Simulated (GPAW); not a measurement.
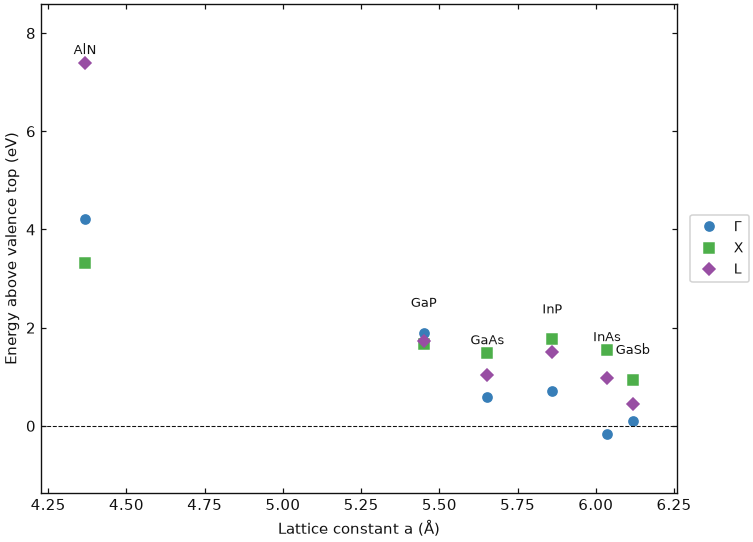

Lowest conduction level at each named k point, counted from the valence-band top at Γ, for six zincblende crystals against the lattice constant, each in its database cell. A negative value at Γ means that the s-like level, then filled, lies under the p-like triplet: the bands are inverted and there is no gap. All by GPAW with PBE, without spin-orbit coupling, no moments; potentials: GPAW PAW data sets (gpaw-data 1.2.1).

Does the value at Γ follow the lattice constant?

Closely: it falls by about 2.5 eV per Å (correlation −0.98). More than one element changes from compound to compound, so size isn't the only cause. The lowest value is −0.16 eV (InAs) and the highest 4.20 eV (AlN).

With the valence top at Γ, which of these have their lowest conduction level there too?

GaAs, InP and GaSb (direct among these points); AlN has it at X and GaP has it at X or L. InAs is inverted, with no gap.

| compound | a (Å) | k mesh | Γ (eV) | X (eV) | L (eV) |
| --- | --- | --- | --- | --- | --- |
| AlN | 4.368 | 10×10×10 | 4.20 | 3.31 | 7.39 |
| GaP | 5.451 | 8×8×8 | 1.90 | 1.67 | 1.73 |
| GaAs | 5.654 | 8×8×8 | 0.59 | 1.48 | 1.05 |
| InP | 5.861 | 8×8×8 | 0.71 | 1.76 | 1.50 |
| InAs | 6.036 | 8×8×8 | −0.16 | 1.54 | 0.97 |
| GaSb | 6.118 | 8×8×8 | 0.09 | 0.94 | 0.44 |

Spin-orbit coupling is left out, which matters for Sb, In and As. LDA, GGA and most meta-GGA functionals understate gaps. GaP and GaAs: the potentials hold the d shell of Ga in the core, which widens gaps. The usual form of AlN is wurtzite. GaP: measured GaP has its conduction bottom near X; the order of its valleys hangs on the functional and the volume. Measured InAs has a positive gap at its own volume; this functional understates it. The cells aren't all at rest for this functional, so they lie at different pressures.

Run times: 6 timed runs behind this (PBE single point; inputs of 2 atoms) needed 4.8 to 30 s of wall time each (median 12 s), on one thread of various AMD EPYC, Arm Neoverse and Intel Xeon processors. The hosts were shared with other jobs.
